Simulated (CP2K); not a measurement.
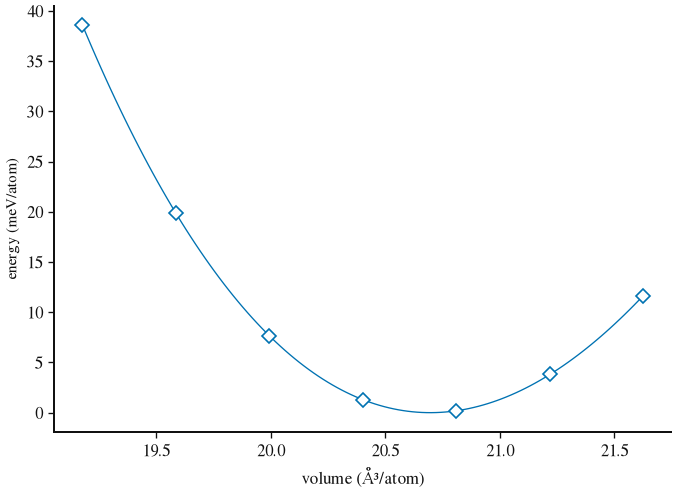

Plotted: energy against volume for HoS, space group Fm-3m (No. 225).

Starting cell:
```cif
data_structure
_symmetry_space_group_name_H-M 'P 1'
_symmetry_Int_Tables_number 1
_cell_length_a 3.8643
_cell_length_b 3.8643
_cell_length_c 3.8643
_cell_angle_alpha 60.000
_cell_angle_beta 60.000
_cell_angle_gamma 60.000
_cell_volume 40.80
loop_
_atom_site_label
_atom_site_type_symbol
_atom_site_fract_x
_atom_site_fract_y
_atom_site_fract_z
_atom_site_occupancy
Ho1 Ho 0.00000 0.00000 0.00000 1
S1 S 0.50000 0.50000 0.50000 1
```

Method: DFT in Gaussian orbitals with a plane-wave density, collinear spins; energies at scaled volumes of the given cell, shape and fractions fixed, counted from the fit's minimum, third-order Birch-Murnaghan fit (CP2K 2026.2). Level: PBE, collinear spin.

- k mesh: 8×8×8
- occupations: Fermi–Dirac
- smearing width: 0.05 eV
- potentials: GTH PBE with UZH DZVP basis
- density cutoff: 6123 eV
- program settings: ngrids 4, basis sets Ho DZVP-MOLOPT-SR-GTH-q21, basis sets S DZVP-MOLOPT-PBE-GTH-q6, cutoff ry 450 Ry, rel cutoff ry 60 Ry

From this curve and the settings, what does the calculation give for the pressure at the same points?

The pressure falls from 8.72 GPa at volume 19.18 Å³/atom to −3.85 GPa at 21.63 Å³/atom, and changes sign near 20.70 Å³/atom.

```csv
volume (Å³/atom),pressure (GPa)
19.18,8.72
19.59,6.03
19.99,3.61
20.40,1.43
20.81,-0.53
21.22,-2.28
21.63,-3.85
```

Limits of the calculation: may lie on a higher state.

Cost: the PBE equation of state behind this (2 atoms in its input) took 29 min (wall time) on 4 threads of Arm Neoverse V1. The host was shared with other jobs, which can slow a run.
